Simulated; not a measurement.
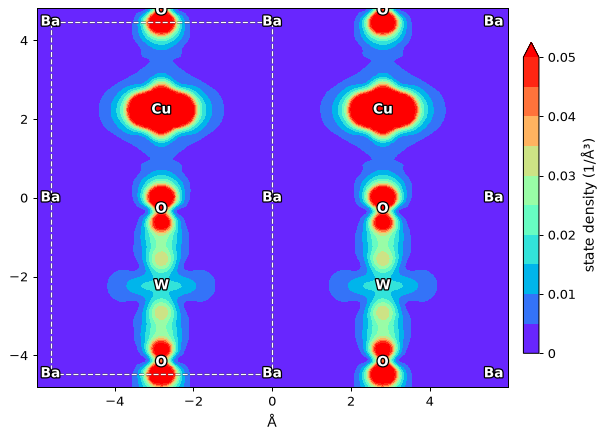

Figure 1: Ba2CuWO6. Density of the Kohn–Sham states from −6.5 to −4.3 eV about the valence-band maximum (the lower third of the upper valence band), scaled to one electron a cell: a map on the (100) plane of the conventional cell.

Space group I4/mmm; not relaxed (largest force 0.6 eV/Å); the calculation finds a residual pressure of about −3 GPa at this fixed cell; spin-polarised. Net moment 1.0 μB in the 10-atom cell of the calculation; other magnetic orders weren't tried. Effective Hubbard U: 6.2 eV on W d and 4.0 eV on Cu d. Spin-orbit coupling, left out here, splits and shifts the levels of such heavy elements, by tenths of an eV up to several eV. The cell comes from a database of computed structures, not from a measurement.

Method: DFT PBE+U, scalar-relativistic, plane waves, PAW.

In a PAW calculation such maps are meaningful between the atoms, not at the nuclei.

Q: Describe these states.

A: Löwdin projections on the PAW files' atomic orbitals give O 2p (50 %), Cu 3d (35 %) and W 5d (10 %). In space (atomic cells sized by Bader volumes) the density divides as O about 55 %, Cu about 35 %, W little and Ba little. Its net spin polarisation is +12 % (up less down). Little of the density lies between the atoms' surroundings.

Timing: of two timed runs behind this (inputs of 10 atoms), the shorter needed 40 s of wall time and the longer 3.4 min, on 2 threads of AMD EPYC (Zen 3). Launch command: `dft run input.yaml --threads 2 --pin off --max-ram 4096MiB --backend cpu --events-out ev --progress --plain --runs-dir out`. The hosts were shared, and the program was a development build.
